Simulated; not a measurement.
# Calculations on Be15BSe16

**1. Relaxation**

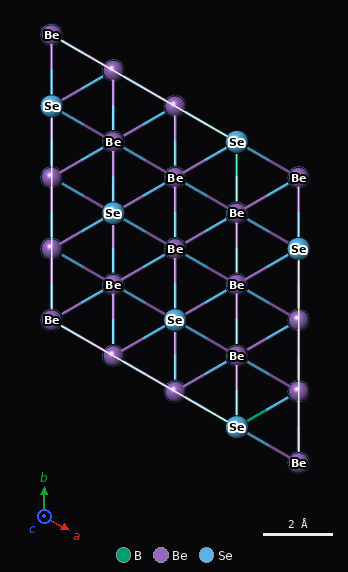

This is the input geometry for a relaxation of a defect cell of composition Be₁₅BSe₁₆. The picture is a ball-and-stick view of the cell of the calculation, seen along the c axis.

Case: B on a Be site (a), charge +0, atoms relaxed at the host's cell.

These are results of DFT PBEsol, scalar-relativistic, plane waves, PAW, not measurements.

The input:
```yaml
crystal:
  lattice:
    - [-5.1287175262, -5.1287175262, -5.1287175262]
    - [-5.1287175262, 5.1287175262, 5.1287175262]
    - [5.1287175262, 5.1287175262, -5.1287175262]
  atoms:
    - { symbol: B, position: [0.75, 0.0, 0.25], spin: 0.2 }
    - { symbol: Be, position: [0.5, 0.0, 0.5] }
    - { symbol: Be, position: [0.25, 0.0, 0.75] }
    - { symbol: Be, position: [0.75, 0.5, 0.75] }
    - { symbol: Be, position: [0.75, 0.25, 0.0] }
    - { symbol: Be, position: [0.5, 0.25, 0.25] }
    - { symbol: Be, position: [0.25, 0.25, 0.5] }
    - { symbol: Be, position: [0.0, 0.25, 0.75] }
    - { symbol: Be, position: [0.0, 0.0, 0.0] }
    - { symbol: Be, position: [0.75, 0.75, 0.5] }
    - { symbol: Be, position: [0.5, 0.75, 0.75] }
    - { symbol: Be, position: [0.5, 0.5, 0.0] }
    - { symbol: Be, position: [0.25, 0.5, 0.25] }
    - { symbol: Be, position: [0.0, 0.5, 0.5] }
    - { symbol: Be, position: [0.25, 0.75, 0.0] }
    - { symbol: Be, position: [0.0, 0.75, 0.25] }
    - { symbol: Se, position: [0.5, 0.0, 0.25], spin: 0.2 }
    - { symbol: Se, position: [0.25, 0.0, 0.5] }
    - { symbol: Se, position: [0.0, 0.0, 0.75] }
    - { symbol: Se, position: [0.5, 0.5, 0.75] }
    - { symbol: Se, position: [0.5, 0.25, 0.0] }
    - { symbol: Se, position: [0.25, 0.25, 0.25] }
    - { symbol: Se, position: [0.0, 0.25, 0.5], spin: 0.2 }
    - { symbol: Se, position: [0.75, 0.25, 0.75] }
    - { symbol: Se, position: [0.75, 0.0, 0.0], spin: 0.2 }
    - { symbol: Se, position: [0.5, 0.75, 0.5] }
    - { symbol: Se, position: [0.25, 0.75, 0.75] }
    - { symbol: Se, position: [0.25, 0.5, 0.0] }
    - { symbol: Se, position: [0.0, 0.5, 0.25] }
    - { symbol: Se, position: [0.75, 0.5, 0.5] }
    - { symbol: Se, position: [0.0, 0.75, 0.0] }
    - { symbol: Se, position: [0.75, 0.75, 0.25], spin: 0.2 }
  host:
    lattice:
      - [0.0, 2.5643587631, 2.5643587631]
      - [2.5643587631, 0.0, 2.5643587631]
      - [2.5643587631, 2.5643587631, 0.0]
    atoms:
      - { symbol: Be, position: [0.0, 0.0, 0.0] }
      - { symbol: Se, position: [0.25, 0.25, 0.25] }
basis:
  ecutwfc: 420
  xc_grid: 2
kpoints:
  mp_grid: { grid: [2, 2, 2], shift: [0.5, 0.5, 0.5] }
hamiltonian:
  xc: pbesol
scf:
  occupations: { method: gaussian, width: 0.01 }
output:
  forces: true
  stress: false
  eigenvalues: true
  populations: true
  charged_corrections:
    defect_position: [0.75, 0.0, 0.25]
    epsilon: [[7.7419, 0.0, 0.0], [0.0, 7.7419, 0.0], [0.0, 0.0, 7.7419]]
  write_density: true
  write_potential: true
  elf: true
  volumetric_format: npy
magnetization:
  spin_polarized: true
relax:
  adjacent_minimum: "off"
  f_tol: 0.025
  max_steps: 45
```

Launched with:
```bash
dft run input.yaml --threads 4 --pin off --max-ram 6144MiB --backend cpu --events-out ev --progress --plain --runs-dir out
```

### Where does the relaxation end?

Over 4 accepted moves (5 points after the start) the energy falls by 0.211 eV per cell of the calculation. The largest force component goes from 0.41 to 0.0048 eV/Å. 1 step only repeated the SCF at the same geometry. The largest moves, 0.11 Å, are those of Se17, Se23, Se25 and Se32. Se17 goes along +a. Largest moves by element: Se 0.11 Å, Be 0.04 Å. B stays in place. The cell doesn't change. Some distances before and after: B1–Se17 2.221 → 2.108 Å, Be10–Se32 2.221 → 2.270 Å, Be10–Se19 2.221 → 2.207 Å, Be10–Se30 2.221 → 2.228 Å. The run took 2.6 min on 4 threads of Arm Neoverse V1 (shared host), peak memory 2 GiB.

After the run, drawn alike:

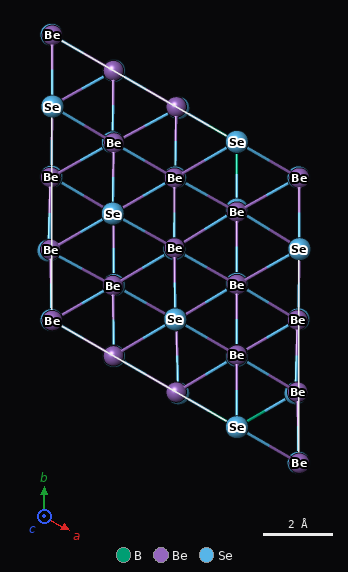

**2. Relaxation**

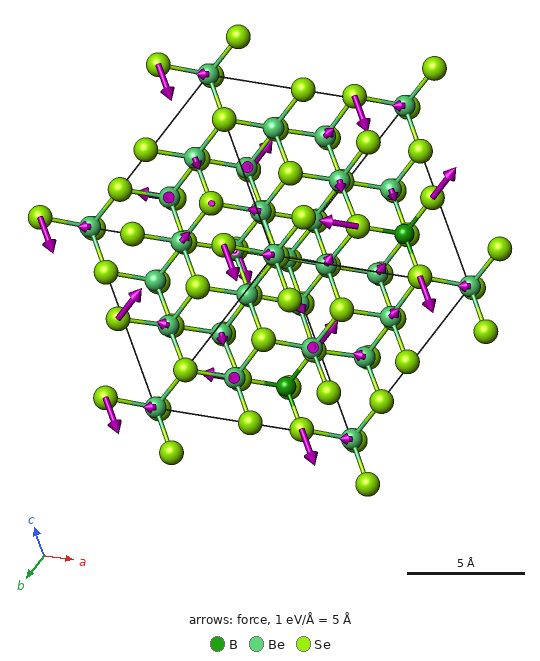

Starting geometry of a defect cell of composition Be$_{15}$BSe$_{16}$ (cell charge −1) with the computed forces as purple arrows. A ball-and-stick model of the cell of the calculation, seen from a free direction.

Case: B on a Be site (a), charge -1, atoms relaxed at the host's cell.

Computed with an electronic-structure code, DFT PBEsol, scalar-relativistic, plane waves, PAW.

Input file:
```yaml
crystal:
  lattice:
    - [-5.1287175262, -5.1287175262, -5.1287175262]
    - [-5.1287175262, 5.1287175262, 5.1287175262]
    - [5.1287175262, 5.1287175262, -5.1287175262]
  atoms:
    - { symbol: B, position: [0.75, 0.0, 0.25] }
    - { symbol: Be, position: [0.5043843166, 0.0, 0.5026192366] }
    - { symbol: Be, position: [0.25, 0.0, 0.75] }
    - { symbol: Be, position: [0.75, 0.5, 0.75] }
    - { symbol: Be, position: [0.75, 0.2526192366, 0.0043843166] }
    - { symbol: Be, position: [0.5043843166, 0.2526192366, 0.25] }
    - { symbol: Be, position: [0.2482349201, 0.2456156834, 0.4956156834] }
    - { symbol: Be, position: [-0.0043843166, 0.2456156834, 0.7482349201] }
    - { symbol: Be, position: [0.0026192366, 0.0, 0.0043843166] }
    - { symbol: Be, position: [0.75, 0.7543843166, 0.5026192366] }
    - { symbol: Be, position: [0.4973807634, 0.7473807634, 0.7517650799] }
    - { symbol: Be, position: [0.4973807634, 0.5017650799, -0.0026192366] }
    - { symbol: Be, position: [0.25, 0.5, 0.25] }
    - { symbol: Be, position: [-0.0043843166, 0.4982349201, 0.4956156834] }
    - { symbol: Be, position: [0.2517650799, 0.7473807634, -0.0026192366] }
    - { symbol: Be, position: [0.0026192366, 0.7543843166, 0.25] }
    - { symbol: Se, position: [0.51270953, 0.0, 0.25] }
    - { symbol: Se, position: [0.2526012118, 0.0, 0.4994943564] }
    - { symbol: Se, position: [-0.0005056436, 0.0, 0.7526012118] }
    - { symbol: Se, position: [0.4968931446, 0.4973987882, 0.7473987882] }
    - { symbol: Se, position: [0.5005056436, 0.2531068554, 0.0005056436] }
    - { symbol: Se, position: [0.2526012118, 0.2494943564, 0.25] }
    - { symbol: Se, position: [-0.01270953, 0.23729047, 0.48729047] }
    - { symbol: Se, position: [0.75, 0.2494943564, 0.7526012118] }
    - { symbol: Se, position: [0.75, 0.0, 0.01270953] }
    - { symbol: Se, position: [0.5005056436, 0.7505056436, 0.5031068554] }
    - { symbol: Se, position: [0.2473987882, 0.7468931446, 0.7473987882] }
    - { symbol: Se, position: [0.2473987882, 0.4973987882, -0.0031068554] }
    - { symbol: Se, position: [-0.0005056436, 0.5026012118, 0.25] }
    - { symbol: Se, position: [0.75, 0.5026012118, 0.4994943564] }
    - { symbol: Se, position: [0.0031068554, 0.7505056436, 0.0005056436] }
    - { symbol: Se, position: [0.75, 0.76270953, 0.25] }
  host:
    lattice:
      - [0.0, 2.5643587631, 2.5643587631]
      - [2.5643587631, 0.0, 2.5643587631]
      - [2.5643587631, 2.5643587631, 0.0]
    atoms:
      - { symbol: Be, position: [0.0, 0.0, 0.0] }
      - { symbol: Se, position: [0.25, 0.25, 0.25] }
total_charge: -1
basis:
  ecutwfc: 420
  xc_grid: 2
kpoints:
  mp_grid: { grid: [2, 2, 2], shift: [0.5, 0.5, 0.5] }
hamiltonian:
  xc: pbesol
scf:
  occupations: { method: gaussian, width: 0.01 }
output:
  forces: true
  stress: false
  eigenvalues: true
  charged_corrections:
    defect_position: [0.75, 0.0, 0.25]
    epsilon: [[7.7419, 0.0, 0.0], [0.0, 7.7419, 0.0], [0.0, 0.0, 7.7419]]
relax:
  adjacent_minimum: "off"
  f_tol: 0.025
  max_steps: 45
```

Command:
```bash
dft run input.yaml --threads 4 --pin off --max-ram 6144MiB --backend cpu --events-out ev --progress --plain --runs-dir out
```

**Is this structure relaxed? If not, where do the atoms go?**

It isn't relaxed: the largest force vector, on Se atoms, is 0.36 eV/Å. The atoms end up moving mostly along the starting forces (cosine between the two patterns 0.90). The energy falls by 33.2 meV per cell of the calculation in 2 geometry steps. The largest force component goes from 0.21 to 0.016 eV/Å. The largest moves, 0.033 Å, are those of Se17, Se23, Se25 and Se32. Se17 goes along −a. Largest moves by element: Se 0.033 Å, Be 0.016 Å. B stays in place. The cell stays as it was. Near-neighbour distances that change, for instance: B1–Se17 2.108 → 2.140 Å, Be10–Se32 2.270 → 2.247 Å, Be10–Se19 2.207 → 2.214 Å. The run took 27 s on 4 threads of Arm Neoverse V1 (shared host), peak memory 1.2 GiB.

Limits of the set-up: the cell is charged, on a uniform background, and energies carry no finite-size correction.

**3. Defect**

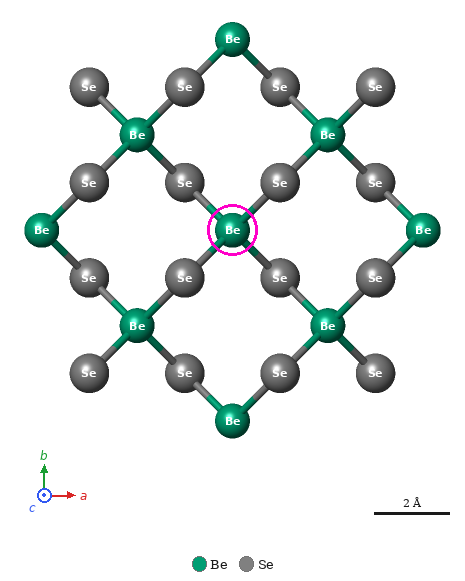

Perfect BeSe. The picture is a ball-and-stick view of the atoms within 6.0 Å of one point, in a slice 3.4 Å thick across the line of sight, seen along the c axis.

Computed with an electronic-structure code, DFT PBEsol, scalar-relativistic, plane waves, PAW. Set-up: plane-wave cutoff 420 eV; k-point mesh 2 × 2 × 2; occupations gaussian; smearing width 0.01 eV; mesh shifted by (0.5, 0.5, 0.5); collinear spin. The cell is small and the k-mesh coarse, so the numbers are rough. The axes drawn are those of the host's conventional cell.

A beryllium atom is replaced by boron at the ringed place, in charge state 0. The supercell has 32 sites, and the atoms are relaxed at the host's cell.

How do the neighbours respond?

Answer. In the host the Be atom has 4 Se at 2.22 Å; the B atom ends with 4 Se at 2.11 Å. Of the host's atoms, a selenium atom moves furthest from its site, by 0.11 Å. Relaxing the atoms from the host's sites lowers the energy by 0.21 eV. At a tolerance of 0.02 Å the relaxed supercell has space group I-43m.

The relaxed defect, seen from the same direction:

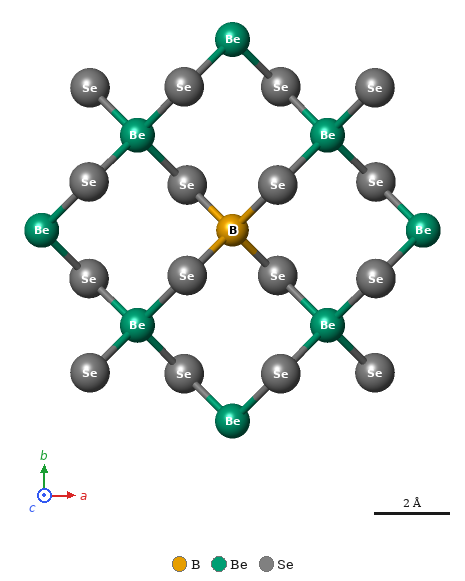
